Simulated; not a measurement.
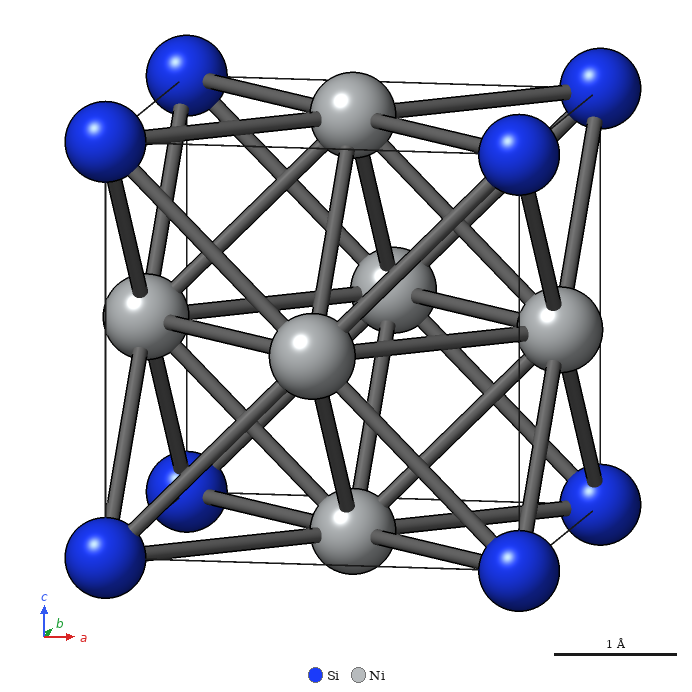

The image is a ball-and-stick drawing of a crystal, viewed slightly off an axis. Thin lines show the simulation cell, with boundary atoms drawn in all their periodic places.

```
CELL_PARAMETERS angstrom
3.46451 0.00000 0.00000
0.00000 3.46451 0.00000
0.00000 0.00000 3.46451
ATOMIC_POSITIONS crystal
Si 0.00000 0.00000 0.00000
Ni 0.00000 0.50000 0.50000
Ni 0.50000 0.00000 0.50000
Ni 0.50000 0.50000 0.00000
```

Method used: unnamed code, DFT r2SCAN, scalar-relativistic, plane waves, PAW. It ran with plane-wave cutoff 500 eV, 12×12×12 k-mesh, Gaussian smearing of 0.1 eV, no spin polarisation (a spin-restricted run, not always the ground state).

**Predict the Bader charges.**

Si +0.46 e; Ni -0.15 e.

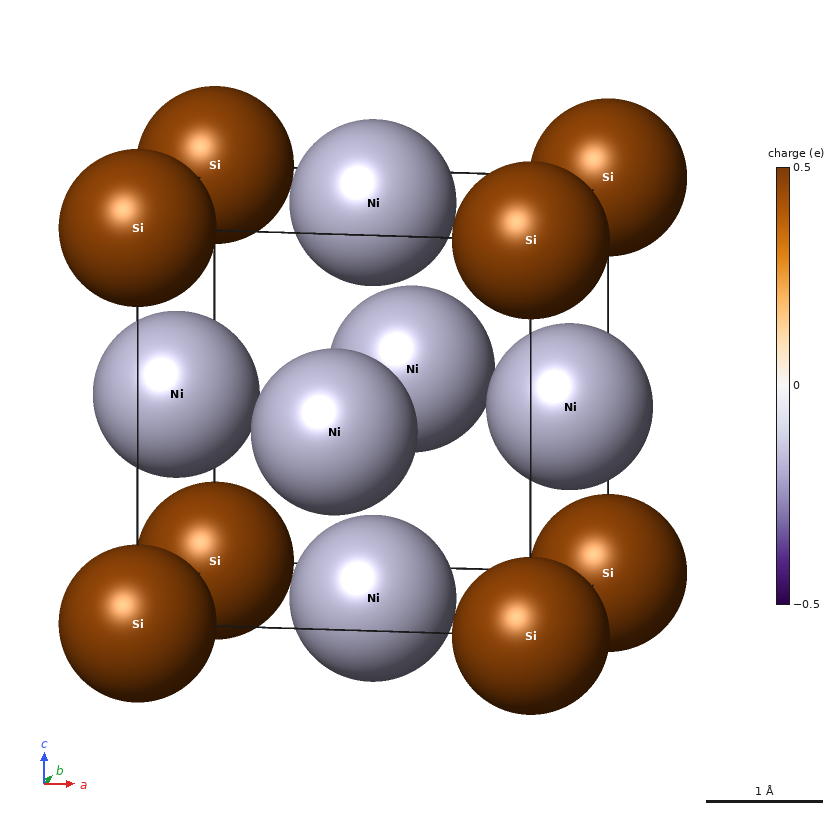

The atoms coloured by those charges.

The initial geometry was a structure as deposited in the Crystallography Open Database. Earlier steps of the study may have refined or changed the cell and positions. An electronic-structure calculation with the program was run on it.

Cost: a run of the r2SCAN single point behind this (4 atoms in its input) took 43 s of wall time on one thread of Intel Xeon Platinum 8581C (Emerald Rapids), with a peak memory of 0.62 GiB. The host was shared with other jobs. The program was a development build.
